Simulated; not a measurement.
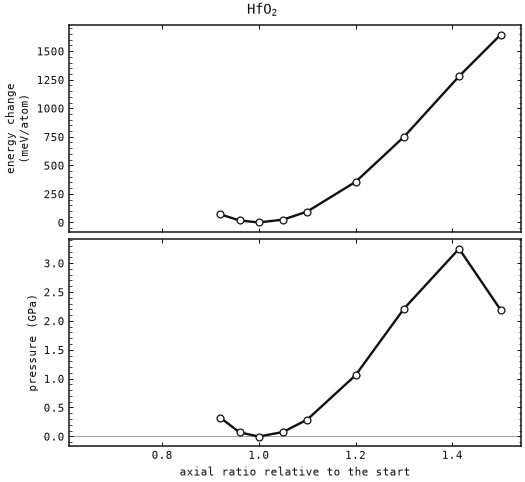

The plot gives the computed energy change and pressure against relative axial ratio for HfO₂, space group Fm-3m (No. 225).

The given structure:
```xyz
3
Lattice="0.0000 2.5488 2.5488 2.5488 0.0000 2.5488 2.5488 2.5488 0.0000" Properties=species:S:1:pos:R:3 pbc="T T T"
Hf    0.0000    0.0000    0.0000
O     1.2744    1.2744    1.2744
O     3.8232    3.8232    3.8232
```

Method: deformation of a crystal at fixed volume, lengths along the axis scaled against those across it, fractional coordinates fixed, by plane-wave density functional theory with PAW datasets, free energies less that of the undisturbed cell, pressure positive in compression; scalar-relativistic. Level: PBE, no spin polarisation.

wave cutoff 420 eV; k mesh 8×8×8; occupations Gaussian; smearing width 0.05 eV; k shift (0, 0, 0) (mesh steps); start relaxed; path tetragonal; axis direction (0, 0, 1) (Cartesian unit vector).

The points at relative axial ratio 0.650, 0.707, 0.780 and 0.850 are left out of the plot. What values does the calculation give there?

```csv
axial ratio relative to the start,energy change (meV/atom),pressure (GPa)
0.650,1546,4.657
0.707,1198,5.029
0.780,654,4.287
0.850,275,1.501
```

Keep in mind: gap closes along the scan on a mesh chosen for the insulator.

Run times: 13 of the runs behind this (PBE single point; inputs of 3 atoms) took 1.5 to 3.7 s of wall time each (median 2.9 s), on one thread of Intel Xeon Platinum 8259CL (Skylake/Cascade Lake). Launch command: `dft run input.yaml --threads 1 --pin off --max-ram 2560MiB --backend cpu --events-out ev --progress --plain --runs-dir out`. The hosts were shared, so the times are rough. The program was a development build.
